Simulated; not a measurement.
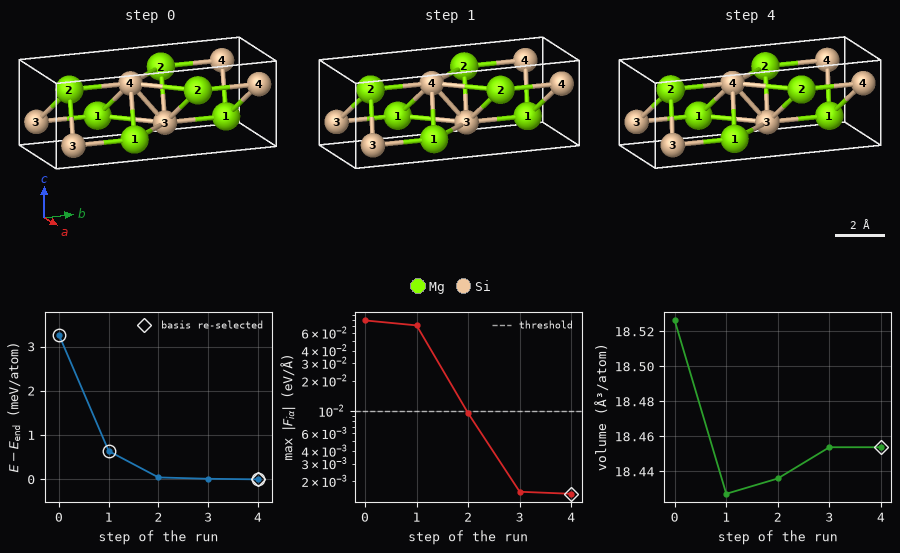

Frames of a relaxation of a crystal of MgSi (a generated structure, set up in Cmcm), marked on the history of the run. The picture is a ball-and-stick view of the conventional cell (2 times the calculation's cell), seen slightly off an axis. Lengths and directions refer to the drawn axes.

Case: Ca → Mg on all its sites, cell and atoms relaxed.

Computed with an electronic-structure code, DFT PBEsol, scalar-relativistic, plane waves, PAW. Settings: plane-wave cutoff 420 eV; k-point mesh 12 × 12 × 12; occupations gaussian; smearing width 0.1 eV; no spin polarisation; cell and atoms relaxed; force threshold 0.01 eV/Å; at most 60 steps.

### Describe the path.

Over 3 accepted moves (4 points after the start) the energy falls by 3.3 meV per atom. Largest force component: 0.08 eV/Å at the start, 0.0015 eV/Å at the end. Pressure: −0.09 GPa at the start and 0.01 GPa at the end. The SCF was repeated once at an unchanged geometry on a basis and grid sized afresh for the cell, which shifted the energy by less than 0.05 meV per atom at most. The largest moves relative to the cell, 0.045 Å, are those of Mg1 and Mg2. Mg1 goes along −b. Largest moves by element: Mg 0.045 Å, Si 0.011 Å. Cell: a 4.141 → 4.038 Å (−2.5 %), b 9.797 → 10.039 Å (+2.5 %), c 3.653 → 3.642 Å (−0.3 %). Volume −0.4 %. Near-neighbour distances that change, for instance: Mg1–Si3 2.721 → 2.753 Å, Mg1–Si3 (another image) 3.005 → 3.035 Å, Mg1–Si4 2.834 → 2.811 Å, Si3–Si4 2.387 → 2.394 Å. The space group stays Cmcm (No. 63). Cost: 73 s on 1 thread of Intel(R) Xeon(R) Platinum 8488C (Sapphire Rapids), with other jobs on the host, peak memory 0.68 GiB. Energy changes below include the shifts from bases selected anew. From step 0 to 1: Mg atoms move most (0.05 Å), volume −0.5 %, energy −2.6 meV per atom. From step 1 to 4: volume +0.1 %, energy −0.6 meV per atom.
